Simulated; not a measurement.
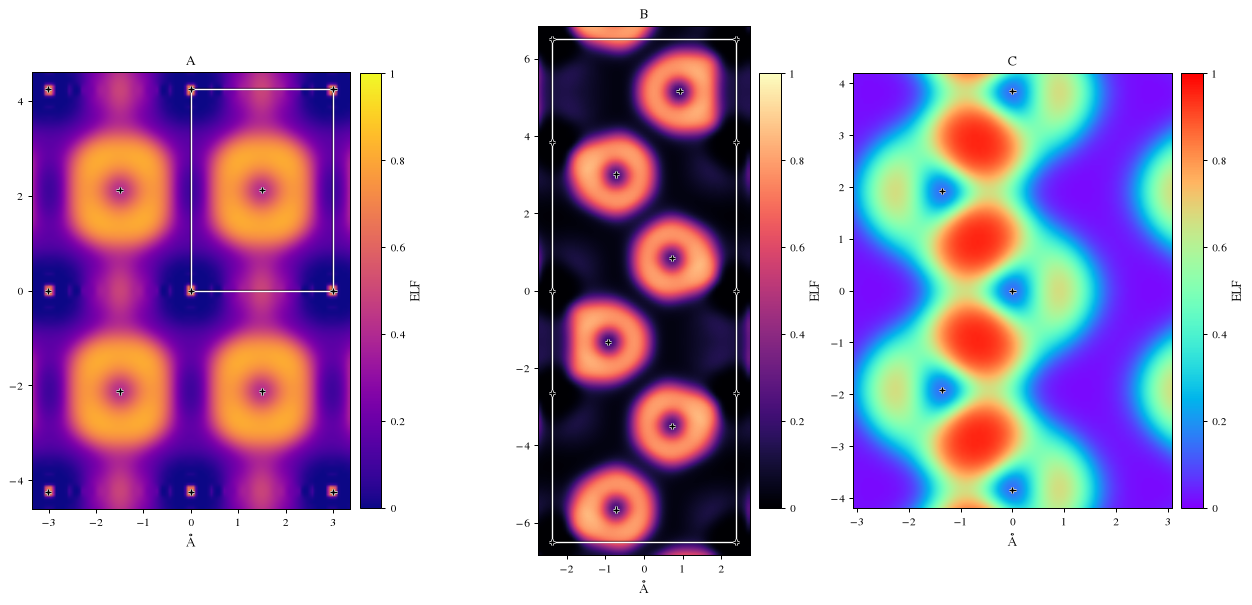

The ELF of 3 systems, each on a plane through atoms (crosses mark nuclei in the plane).

Method: Kohn-Sham DFT of a periodic cell, PBE, all-electron PAW datasets made for the crystal.

System 1: WS, the (011) plane of the conventional cell. Space group Pm-3m; a generated structure, not necessarily the stable one.

```xyz
2
Lattice="3.0079 0.0000 0.0000 0.0000 3.0079 0.0000 0.0000 0.0000 3.0079" Properties=species:S:1:pos:R:3 pbc="T T T"
W     1.5039    1.5039    1.5039
S     0.0000    0.0000    0.0000
```

System 2: Al2O3, the (010) plane of the conventional cell. Space group R-3c; computed pressure about 7 GPa in this cell.

```
CELL_PARAMETERS angstrom
4.76050 0.00000 0.00000
-2.38025 4.12271 0.00000
0.00000 0.00000 12.99560
ATOMIC_POSITIONS crystal
Al 0.33333 0.66667 0.01883
Al 0.00000 0.00000 0.35216
Al 0.66667 0.33333 0.68549
Al 0.00000 0.00000 0.14784
Al 0.66667 0.33333 0.48117
Al 0.33333 0.66667 0.81451
Al 0.33333 0.66667 0.31451
Al 0.00000 0.00000 0.64784
Al 0.66667 0.33333 0.98117
Al 0.66667 0.33333 0.18549
Al 0.33333 0.66667 0.51883
Al 0.00000 0.00000 0.85216
O 0.30668 0.30668 0.25000
O 0.97335 0.64001 0.58333
O 0.64001 0.97335 0.91667
O 0.00000 0.69332 0.25000
O 0.66667 0.02665 0.58333
O 0.33333 0.35999 0.91667
O 0.69332 0.00000 0.25000
O 0.35999 0.33333 0.58333
O 0.02665 0.66667 0.91667
O 0.35999 0.02665 0.08333
O 0.02665 0.35999 0.41667
O 0.69332 0.69332 0.75000
O 0.66667 0.64001 0.08333
O 0.33333 0.97335 0.41667
O 0.00000 0.30668 0.75000
O 0.97335 0.33333 0.08333
O 0.64001 0.66667 0.41667
O 0.30668 0.00000 0.75000
```

System 3: Si, the (110) plane of the conventional cell. Space group Fd-3m; a cell that goes back to a database of computed crystals (as listed there, or changed since), not necessarily the ambient phase.

```cif
data_structure
_symmetry_space_group_name_H-M 'P 1'
_symmetry_Int_Tables_number 1
_cell_length_a 5.4437
_cell_length_b 5.4437
_cell_length_c 5.4437
_cell_angle_alpha 90.000
_cell_angle_beta 90.000
_cell_angle_gamma 90.000
_cell_volume 161.32
loop_
_atom_site_label
_atom_site_type_symbol
_atom_site_fract_x
_atom_site_fract_y
_atom_site_fract_z
_atom_site_occupancy
Si1 Si 0.00000 0.00000 0.00000 1
Si2 Si 0.50000 0.50000 0.00000 1
Si3 Si 0.50000 0.00000 0.50000 1
Si4 Si 0.00000 0.50000 0.50000 1
Si5 Si 0.25000 0.25000 0.25000 1
Si6 Si 0.75000 0.75000 0.25000 1
Si7 Si 0.75000 0.25000 0.75000 1
Si8 Si 0.25000 0.75000 0.75000 1
```

Match each panel to its system.

Panel A is system 1, WS: the plane holds W and S. W–S (2.60 Å): the ELF peaks at about 0.80 in the valence shell of S, 0.8 Å from its nucleus, and is about 0.45 at the midpoint. Panel B is system 2, Al2O3: the plane holds Al and O. Al–O (1.85 Å): the ELF peaks at about 0.85 in the valence shell of O, 0.7 Å from its nucleus, and is about 0.80 at the midpoint. Panel C is system 3, Si: the plane holds Si. Si–Si (2.36 Å): the ELF peaks at about 0.95 between the atoms: a shared electron pair.

Time and hardware: 3 timed runs behind this (inputs of 2 to 10 atoms) took 3.9 to 47 s of wall time each, on 1 to 8 threads of AMD EPYC (Zen 3) or Intel Xeon at 2.5 GHz (Skylake/Cascade Lake). Launch command of the longest: `dft run input.yaml --threads 8 --pin off --max-ram 24576MiB --backend cpu --events-out ev --progress --plain --runs-dir out`. The hosts were shared with other jobs. The program was a development build.
